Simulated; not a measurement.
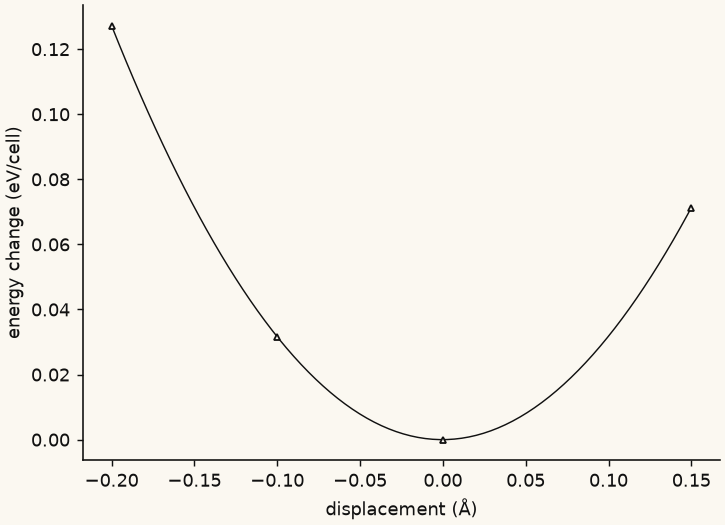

How it was computed, with an electronic-structure code: all atoms of one element of a crystal moved along a line, all else fixed, by plane-wave density functional theory with PAW datasets, free energies less that of the undisturbed cell; scalar-relativistic. Level: r2SCAN, no spin polarisation.

wave cutoff 500 eV; k mesh 14×14×14; occupations Gaussian; smearing width 0.15 eV; k shift (0, 0, 0) (mesh steps); start as given; moved element Te; direction (0.7071, 0.7071, 0) (Cartesian unit vector).

The given structure:
```yaml
crystal:
  lattice:
    - [0.00000, 3.04750, 3.04750]
    - [3.04750, 0.00000, 3.04750]
    - [3.04750, 3.04750, 0.00000]
  atoms:
    - { symbol: Y, position: [0.00000, 0.00000, 0.00000] }
    - { symbol: Te, position: [0.50000, 0.50000, 0.50000] }
```

Figure. Energy change against displacement for YTe, space group Fm-3m (No. 225).

The energy rises on both sides of the starting structure, which is therefore a minimum along this path. The energy change is 0.1272 eV/cell at displacement −0.20 Å and 0.0713 eV/cell at 0.15 Å; the lowest computed point is at displacement 0.00 Å (0.0000 eV/cell), and no other minimum shows.

Note: reference crystal is not relaxed.

Timing: 4 of the runs behind this (r2SCAN single point; inputs of 2 atoms) took 16 to 86 s of wall time each, on one thread of Arm Neoverse V2. Launch command: `dft run input.yaml --threads 1 --pin off --max-ram 2560MiB --backend cpu --events-out ev --progress --plain --runs-dir out`. The hosts were shared with other jobs. The program was a development build.
